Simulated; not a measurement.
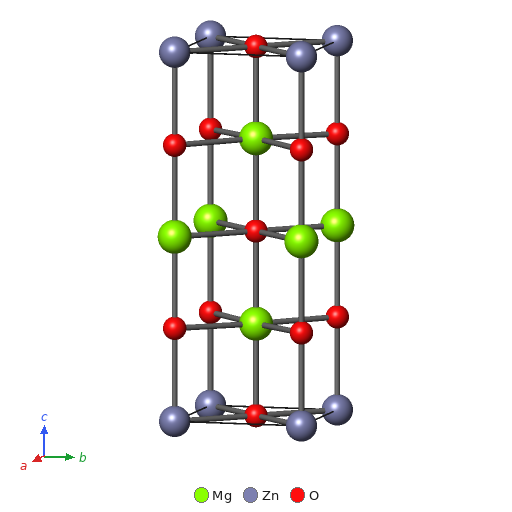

System: Mg₃ZnO₄, space group P4/mmm (No. 123). The picture shows the cell.

The given structure:
```yaml
crystal:
  lattice:
    - [2.99135, 0.00000, 0.00000]
    - [0.00000, 2.99135, 0.00000]
    - [0.00000, 0.00000, 8.44967]
  atoms:
    - { symbol: Mg, position: [0.50000, 0.50000, 0.75107] }
    - { symbol: Mg, position: [0.00000, 0.00000, 0.50000] }
    - { symbol: Mg, position: [0.50000, 0.50000, 0.24893] }
    - { symbol: Zn, position: [0.00000, 0.00000, 0.00000] }
    - { symbol: O, position: [0.00000, 0.00000, 0.25203] }
    - { symbol: O, position: [0.50000, 0.50000, 0.00000] }
    - { symbol: O, position: [0.00000, 0.00000, 0.74797] }
    - { symbol: O, position: [0.50000, 0.50000, 0.50000] }
```

Method: Born effective charges by linear response at the zone centre, in units of the proton charge, Cartesian axes of the given cell; DFT, PBEsol, plane waves, PAW. Level: PBEsol, no spin polarisation.

periodic directions 3; potentials PAW; wave cutoff 420 eV; k mesh 6×6×2.

What does the calculation give for the mean Born effective charge of each atom? The cases: Mg 1; Mg 2; Mg 3; Zn; O 1; O 2; O 3; O 4.

The largest in size is that of Zn, 2.29 e, and the charges add up to 0.00 e. O 2 is the most anisotropic: its diagonal components run from −2.45 to −1.69 e.

```csv
atom,mean Born effective charge (e),Born charge xx (e),Born charge zz (e)
Mg 1,2.00,1.997,2.007
Mg 2,2.05,1.978,2.207
Mg 3,2.00,1.997,2.007
Zn,2.29,2.378,2.105
O 1,-2.04,-1.953,-2.220
O 2,-2.19,-2.449,-1.687
O 3,-2.04,-1.953,-2.220
O 4,-2.06,-1.995,-2.197
```

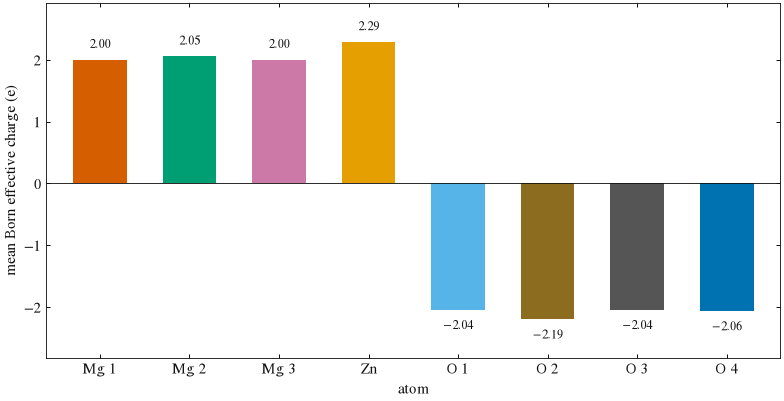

Caveats: response not fully shown to be converged on the k mesh.

Timing: the PBEsol phonon run behind this took 4.4 min on 4 threads of AMD EPYC (Zen 3), with a peak memory of 0.78 GiB. The command was `dft run input.yaml --threads 4 --pin off --max-ram 6451MiB --backend cpu --events-out ev --progress --plain --runs-dir out`. The host was shared with other jobs. The program was a development build.
